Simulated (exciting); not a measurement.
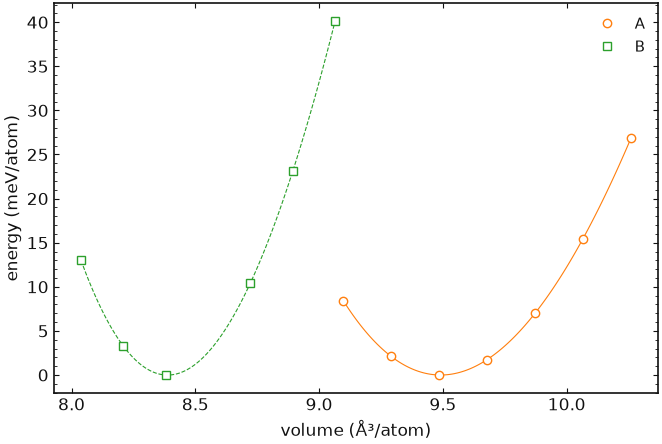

The figure compares two calculations of the energy against volume, each curve from its own zero. The first is for MgB₂, space group P6/mmm (No. 191).

The cell holds 3 atoms.

Method: all-electron LAPW DFT, no spin polarisation; energies at scaled volumes of the given cell, shape and fractions fixed, counted from the fit's minimum, third-order Birch-Murnaghan fit (exciting sodium). Level: PBEsol.

k mesh 10×10×8; occupations Fermi–Dirac; smearing width 0.05 eV; potentials all electron LAPW+lo, shipped species files; program settings rgkmax 7.

In the second, Mg is replaced by Ti on all its sites, which gives TiB₂ in the same structure.

**Which of A and B is the second calculation, and what did the change do?**

B. The equilibrium volume falls from 9.49 to 8.39 Å³/atom (−12 %) and the bulk modulus rises from 156 to 267 GPa (+71 %).

For both, limits of the calculation: the atomic fractions, and in a volume scan the shape, are frozen while scaling, which makes layered, chain and framework solids too stiff.

V0 and the bulk modulus come from third-order Birch–Murnaghan fits.

Cost: 13 of the runs behind this (PBEsol equation of state; inputs of 3 atoms) took 3.9 to 8.1 min of wall time each (median 4.7 min), on one thread of Intel Xeon 6975P-C (Granite Rapids) or Intel Xeon Platinum 8488C (Sapphire Rapids). Launch command: `OMP_NUM_THREADS=1 exciting_smp`. The hosts were shared, so the times are rough.
